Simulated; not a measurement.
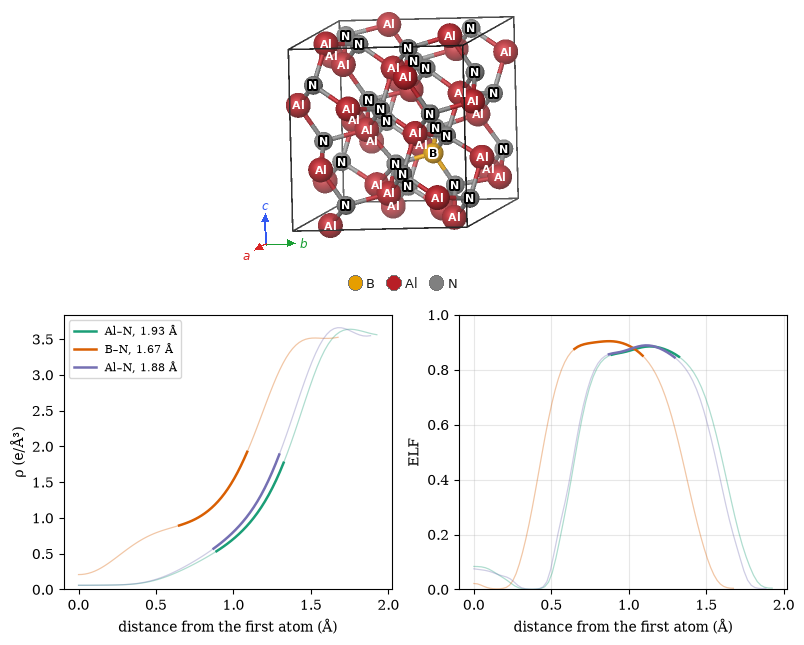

Figure. Al23BN24 (cell with a defect). Valence charge density (pseudo) and ELF along straight lines between neighbouring atoms. Thin, pale parts lie inside the atomic spheres. The structure is drawn too.

The calculation used DFT PBE, scalar-relativistic, plane waves, PAW.

Core electrons are frozen (PAW), and the valence fields are smoothed inside the atomic spheres.

**What can be read from the curves?**

Al–N (1.93 Å): ρ at the midpoint is about 0.64 e/Å³; the ELF peaks at about 0.90 between the atoms: a polar covalent bond.
B–N (1.67 Å): ρ at the midpoint is about 1.1 e/Å³; the ELF peaks at about 0.90 between the atoms: a polar covalent bond.
Al–N (1.88 Å): the density is about 0.69 e/Å³ at the midpoint; the ELF peaks at about 0.90 between the atoms; a polar covalent bond.

A run of the PBE relaxation behind this (48 atoms in its input) needed 48 s of wall time on 4 threads of Arm Neoverse V2, with a peak memory of 1 GiB. The host was shared, so the time is rough. The program was a development build.
